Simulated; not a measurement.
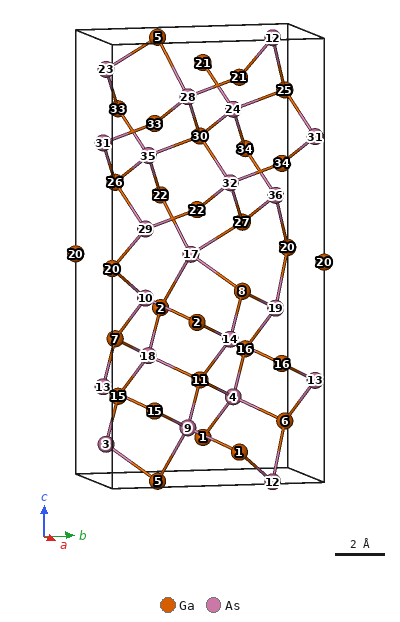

Fig. 1: The starting structure (ball-and-stick view of the cell of the calculation, seen slightly off an axis; atoms are numbered from 1 in the order of the input).

# GaAs: geometry relaxation

The run: geometry relaxation of GaAs (interface cell, 36 atoms in the cell). Method and program: DFT PBE, scalar-relativistic, plane waves, PAW.

The structure derives from an entry of the Crystallography Open Database. The run did not end well. It belongs to a series of runs on one base structure; here: symmetric tilt boundary Sigma 5 (3 1 0), mirror between planes, shift [0, 0]. Figures and captions count atoms from 1; the log counts them from 0 in places.

**Input**
```yaml
crystal:
  lattice:
    - [5.7453845737, 0.0, 0.0]
    - [0.0, 9.0842506432, 0.0]
    - [0.0, 0.0, 18.4685012864]
  atoms:
    - { symbol: Ga, position: [0.0, 0.6, 0.0737817095] }
    - { symbol: Ga, position: [0.0, 0.4, 0.3689085474] }
    - { symbol: As, position: [0.25, 0.1, 0.0737817095] }
    - { symbol: As, position: [0.25, 0.7, 0.1721573221] }
    - { symbol: Ga, position: [0.5, 0.3, 0.9959390316] }
    - { symbol: Ga, position: [0.5, 0.9, 0.1229695158] }
    - { symbol: Ga, position: [0.5, 0.1, 0.3197207411] }
    - { symbol: Ga, position: [0.5, 0.7, 0.4180963537] }
    - { symbol: As, position: [0.75, 0.4, 0.1229695158] }
    - { symbol: As, position: [0.75, 0.2, 0.4180963537] }
    - { symbol: Ga, position: [0.5, 0.5, 0.2213451284] }
    - { symbol: As, position: [0.75, 0.8, 0.9959390316] }
    - { symbol: As, position: [0.75, 0.0, 0.2213451284] }
    - { symbol: As, position: [0.75, 0.6, 0.3197207411] }
    - { symbol: Ga, position: [0.0, 0.2, 0.1721573221] }
    - { symbol: Ga, position: [0.0, 0.8, 0.2705329348] }
    - { symbol: As, position: [0.25, 0.5, 0.4959390316] }
    - { symbol: As, position: [0.25, 0.3, 0.2705329348] }
    - { symbol: As, position: [0.25, 0.9, 0.3689085474] }
    - { symbol: Ga, position: [0.0, 0.0, 0.4959390316] }
    - { symbol: Ga, position: [0.0, 0.6, 0.9180963537] }
    - { symbol: Ga, position: [0.0, 0.4, 0.6229695158] }
    - { symbol: As, position: [0.25, 0.1, 0.9180963537] }
    - { symbol: As, position: [0.25, 0.7, 0.8197207411] }
    - { symbol: Ga, position: [0.5, 0.9, 0.8689085474] }
    - { symbol: Ga, position: [0.5, 0.1, 0.6721573221] }
    - { symbol: Ga, position: [0.5, 0.7, 0.5737817095] }
    - { symbol: As, position: [0.75, 0.4, 0.8689085474] }
    - { symbol: As, position: [0.75, 0.2, 0.5737817095] }
    - { symbol: Ga, position: [0.5, 0.5, 0.7705329348] }
    - { symbol: As, position: [0.75, 0.0, 0.7705329348] }
    - { symbol: As, position: [0.75, 0.6, 0.6721573221] }
    - { symbol: Ga, position: [0.0, 0.2, 0.8197207411] }
    - { symbol: Ga, position: [0.0, 0.8, 0.7213451284] }
    - { symbol: As, position: [0.25, 0.3, 0.7213451284] }
    - { symbol: As, position: [0.25, 0.9, 0.6229695158] }
basis:
  ecutwfc: 420
kpoints:
  mp_grid: { grid: [6, 4, 2] }
hamiltonian:
  xc: pbe
scf:
  occupations: { method: gaussian, width: 0.05 }
output:
  forces: true
  stress: true
  eigenvalues: true
  populations: true
relax:
  adjacent_minimum: "off"
  f_tol: 0.02
  max_steps: 60
  cell: { fix: [a, b, alpha, beta, gamma], stress_tol: 0.1 }
```

Machine: 4 threads of Intel Xeon @ 2.50GHz (Skylake/Cascade Lake), 16 GiB of memory available, shared host.

Run as:
```bash
dft run input.yaml --threads 4 --pin off --max-ram 12288MiB --backend cpu --events-out ev --progress --plain --runs-dir out
```

**What the program printed**
```
Engine: dft, x86_64-unknown-linux-gnu
Pseudopotentials: kind: paw
Pseudopotential: Ga, paw, valence charge 13, recommended cutoff 420 eV (normal), Ga.paw
Pseudopotential: As, paw, valence charge 15, recommended cutoff 420 eV (normal), As.paw
Functional definition: PBE
  parameter kappa = 0.804
  parameter beta = 0.06672455060314922
  exchange = pbe_x(kappa = kappa, mu = beta*pi^2/3)
  correlation = pbe_c(beta = beta)
Crystal: 36 atoms, lattice volume = 963.918 Å³
Basis set: ecut = 420 eV, 18845 PW (Γ), exchange–correlation on 80×128×250 points (8 copies of the dense FFT grid, shifted against one another)
Bands: 303, of which v1, the nominal top of the filled ones, is band 252 counted from 1 (251 counted from 0)
Symmetry: 4 space group operations
Space group: Pmn21 (ITA 31), of the structure as read, at distance tolerance 9.9e-5 Å
k-points: 24 of 48 (time reversal used)
Non-local potential: Ga, projectors of the file, l = 0: 2, l = 1: 2, l = 2: 3, l = 3: 1
Non-local potential: As, projectors of the file, l = 0: 2, l = 1: 2, l = 2: 3, l = 3: 1
PAW form: soft (Blöchl's): semilocal exchange-correlation on the pseudo side does not see the compensation charge
PAW one-centre angular grid: Ga, 590 points (default); XC on 64 Gauss nodes
PAW one-centre angular grid: As, 590 points (default); XC on 64 Gauss nodes
Initial density: superposition of atomic densities (neutral atoms: chi_scale 0, normalization atom), corrected by the library's trained network
Initial wavefunctions: pseudopotential atomic-orbital guess
Functional: x = pbe(κ = 0.804, μ = 0.2195149727645171), c = pbe(β = 0.06672455060314922)
SCF iter   1: F=—  HF=-155505.739178 eV  |F-HF|=—  |Δ(HF+E_count)|=         —  Δρ=5.10e-3  dr2=8.49e-1  ethr=1.77e-3  ⟨swp⟩=6.0  Hψ=25816  notcnv=0  defer=36
preconditioner: auto → LDOS  [insulator: Δε(μ)=0.051 eV  Ē_g=13.801 eV  σ=0.050 eV  W_gap=0.50  n_scr=244 (ndim 8)  ℏωp=21.5 eV  f_vac=0.119  D(μ)=5.56/eV (n_scr^D=16)  ε∞_Penn≈3.4  β→1.0]
SCF iter   2: F=—  HF=-155505.723726 eV  |F-HF|=—  |Δ(HF+E_count)|=   1.55e-2  Δρ=4.42e-3  dr2=9.41e-1  ethr=1.68e-4  ⟨swp⟩=3.0  Hψ=10222  notcnv=0  defer=1052
SCF iter   3: F=—  HF=-155505.612315 eV  |F-HF|=—  |Δ(HF+E_count)|=   1.11e-1  Δρ=1.14e-3  dr2=6.89e-2  ethr=1.68e-4  ⟨swp⟩=2.0  Hψ=7738  notcnv=0  defer=1052
SCF iter   4: F=—  HF=-155505.604232 eV  |F-HF|=—  |Δ(HF+E_count)|=   8.08e-3  Δρ=4.33e-4  dr2=5.44e-3  ethr=1.37e-5  ⟨swp⟩=2.0  Hψ=10113  notcnv=0  defer=1052
SCF iter   5: F=—  HF=-155505.603492 eV  |F-HF|=—  |Δ(HF+E_count)|=   7.40e-4  Δρ=1.46e-4  dr2=4.55e-4  ethr=1.08e-6  ⟨swp⟩=2.0  Hψ=10113  notcnv=0  defer=1052
SCF iter   6: F=—  HF=-155505.603401 eV  |F-HF|=—  |Δ(HF+E_count)|=   9.07e-5  Δρ=4.40e-5  dr2=5.41e-5  ethr=9.02e-8  ⟨swp⟩=2.0  Hψ=10113  notcnv=0  defer=1052
SCF iter   7: F=—  HF=-155505.603456 eV  |F-HF|=—  |Δ(HF+E_count)|=   5.45e-5  Δρ=1.45e-5  dr2=4.71e-6  ethr=1.07e-8  ⟨swp⟩=2.0  Hψ=11165  notcnv=0  defer=1052
SCF iter   8: F=—  HF=-155505.603456 eV  |F-HF|=—  |Δ(HF+E_count)|=   3.32e-7  Δρ=6.46e-6  dr2=1.14e-6  ethr=9.35e-10  ⟨swp⟩=2.0  Hψ=10121  notcnv=0  defer=1052
SCF iter   9: F=-155505.603456 eV  HF=-155505.603456 eV  |F-HF|=1.05e-8  |Δ(HF+E_count)|=   2.60e-8  Δρ=2.09e-6  dr2=5.96e-8  ethr=1.98e-11  ⟨swp⟩=8.0  Hψ=32650  notcnv=0
SCF 1 converged in 9 iterations: F = -155505.603456 eV  dr2 = 5.96e-8
  greatest PAW one-centre occupation: 0.999 electrons in one spin orbital (limit 2), on the As atom at site 2 (counted from 0), in its partial waves of l = 2
relax step   1: F+E_penalty+E_count = -155505.60345596 eV  Δ(F+E_penalty+E_count) = +0.000e0 eV  max|allowed force component| = 9.576e-1 eV/Å  Δτ_max = 0.0000 Å  P = -1.951 GPa  Ω = 963.918 Å³  fix = [a, b, alpha, beta, gamma]  reactions: a -0.620, b -0.616 GPa  (9 SCF iters, dr2 threshold 1.00e-7 eV, accepted)
Crystal: 36 atoms, lattice volume = 916.650 Å³
Basis set: ecut = 420 eV, 17931 PW (Γ), exchange–correlation on 80×128×250 points (8 copies of the dense FFT grid, shifted against one another)
Initial density: handed on by an earlier stage of this run
Initial wavefunctions: those handed on with the density
iter 1 solved again at ethr=2.34e-4 eV; its pass at ethr=3.10e-3 eV (dr2=1.18e0 eV) is discarded
SCF iter   1: F=—  HF=-155508.952910 eV  |F-HF|=—  |Δ(HF+E_count)|=         —  Δρ=1.12e-2  dr2=1.19e0  ethr=2.34e-4  ⟨swp⟩=3.1  Hψ=36960  notcnv=0
preconditioner: auto → Resta (q_TF=auto, 2.469 Å⁻¹)  ε∞=3.5  [insulator: Δε(μ)=0.257 eV  Ē_g=14.031 eV  σ=0.050 eV  W_gap=1.00  n_scr=234 (ndim 8)  ℏωp=22.1 eV  f_vac=0.097  D(μ)=0.00/eV (n_scr^D=0)  ε∞_Penn≈3.5]
SCF iter   2: F=—  HF=-155508.747067 eV  |F-HF|=—  |Δ(HF+E_count)|=   2.06e-1  Δρ=5.50e-3  dr2=1.71e-1  ethr=2.34e-4  ⟨swp⟩=4.2  Hψ=11979  notcnv=0  defer=3
SCF iter   3: F=—  HF=-155508.737253 eV  |F-HF|=—  |Δ(HF+E_count)|=   9.81e-3  Δρ=1.91e-3  dr2=3.75e-2  ethr=3.39e-5  ⟨swp⟩=2.1  Hψ=12579  notcnv=0  defer=613
SCF iter   4: F=—  HF=-155508.738991 eV  |F-HF|=—  |Δ(HF+E_count)|=   1.74e-3  Δρ=5.89e-4  dr2=3.93e-3  ethr=7.43e-6  ⟨swp⟩=2.0  Hψ=11170  notcnv=0  defer=630
SCF iter   5: F=—  HF=-155508.739989 eV  |F-HF|=—  |Δ(HF+E_count)|=   9.98e-4  Δρ=2.01e-4  dr2=6.68e-4  ethr=7.79e-7  ⟨swp⟩=2.0  Hψ=12721  notcnv=0  defer=630
SCF iter   6: F=—  HF=-155508.739945 eV  |F-HF|=—  |Δ(HF+E_count)|=   4.41e-5  Δρ=7.14e-5  dr2=7.82e-5  ethr=1.33e-7  ⟨swp⟩=2.0  Hψ=12359  notcnv=0  defer=630
SCF iter   7: F=—  HF=-155508.740045 eV  |F-HF|=—  |Δ(HF+E_count)|=   1.00e-4  Δρ=4.64e-5  dr2=1.91e-5  ethr=1.55e-8  ⟨swp⟩=2.0  Hψ=12359  notcnv=0  defer=630
```

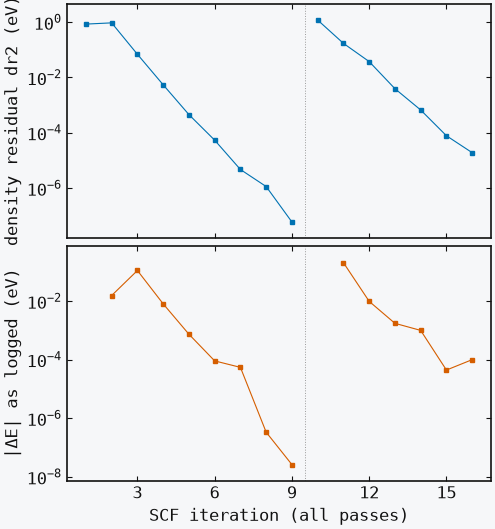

Fig. 2: Convergence of the self-consistent field: density residual dr2 and size of the energy change against the SCF iteration. Dotted lines part the SCF passes that the log prints in full.

**Outcome**

- outcome: stopped at the time limit
- wall time: 7.2 min (CPU time 28 min)
- peak memory: 7.6 GiB

**What went wrong**

The run was cut off by its time limit, so the output is incomplete.
